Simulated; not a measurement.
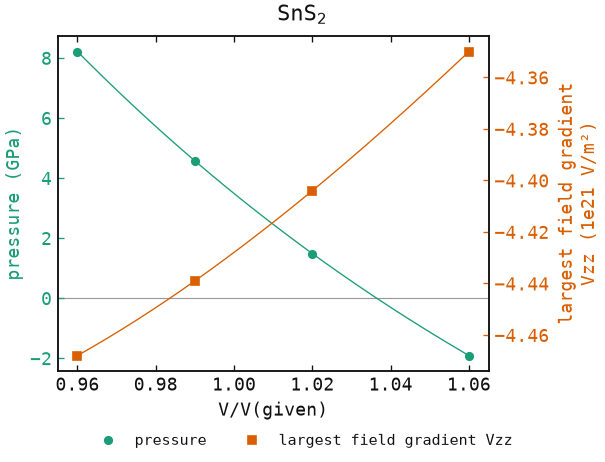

The plot gives the computed pressure and largest field gradient Vzz against V/V(given) for SnS₂, space group P-3m1 (No. 164).

Cell as given: a = 3.598 Å, b = 3.598 Å, c = 5.494 Å, α = 90.00°, β = 90.00°, γ = 120.00°; 3 atoms.

How it was computed, with an electronic-structure code: periodic Kohn-Sham DFT of a crystal at fixed atoms, scaled to the stated factor times the given cell; pressure positive in compression. Level: LDA.

method all-electron PAW; relativity scalar; k mesh 8×8×5; occupations Fermi–Dirac; smearing width 0.01 eV; nucleus Gaussian.

V(given) is 20.53 Å³/atom.

What does the pressure do across the range?

Answer. It falls from 8.2 GPa at V/V(given) 0.96 to −1.9 GPa at 1.06, and changes sign near 1.04.

How does the largest field gradient Vzz vary with V/V(given)?

Answer. It rises from −4.468 1e21 V/m² at V/V(given) 0.96 to −4.350 1e21 V/m² at 1.06.

Caveats: field gradient without spin-orbit coupling on heavy atoms; the atomic fractions, and in a volume scan the shape, are frozen while scaling, which makes layered, chain and framework solids too stiff.

Cost: 4 timed runs behind this (inputs of 3 atoms) took 13 to 17 s of wall time each, on one thread of Intel Xeon Platinum 8488C (Sapphire Rapids). Launch command: `dft run input.yaml --threads 1 --pin off --max-ram 4096MiB --backend cpu --events-out ev --progress --plain --runs-dir out`. The hosts were shared, and the program was a development build.
